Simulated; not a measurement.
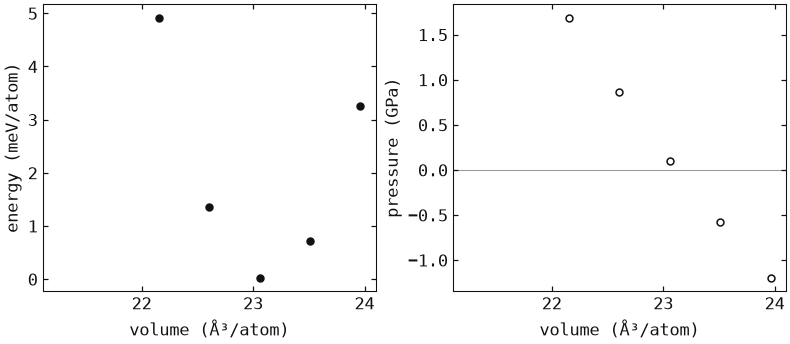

The plot gives the computed energy and pressure against volume for Mg, space group Fm-3m (No. 225).

Cell as given: a = 3.174 Å, b = 3.174 Å, c = 3.174 Å, α = 60.00°, β = 60.00°, γ = 60.00°; 1 atom.

How it was computed, with an electronic-structure code: all-electron LAPW DFT, no spin polarisation; energies at scaled volumes of the given cell, shape and fractions fixed, counted from the fit's minimum, third-order Birch-Murnaghan fit. Level: PBE.

- k mesh: 10×10×10
- occupations: cold smearing
- smearing width: 0.025 eV
- potentials: all electron LAPW, non relativistic
- program settings: basis error eV/atom 0.001

The points at volume 21.25 Å³/atom and 21.70 Å³/atom are left out of the plot. What values does the calculation give there?

```json
{"volume (Å³/atom)": "21.25", "energy (meV/atom)": "19.59", "pressure (GPa)": "3.58"}
{"volume (Å³/atom)": "21.70", "energy (meV/atom)": "10.92", "pressure (GPa)": "2.59"}
```

Cost: a run of the PBE equation of state behind this took 3.5 s (wall time) on one thread of AMD EPYC 9B45 (Zen 5). The host was shared with other jobs. The program was a development build.
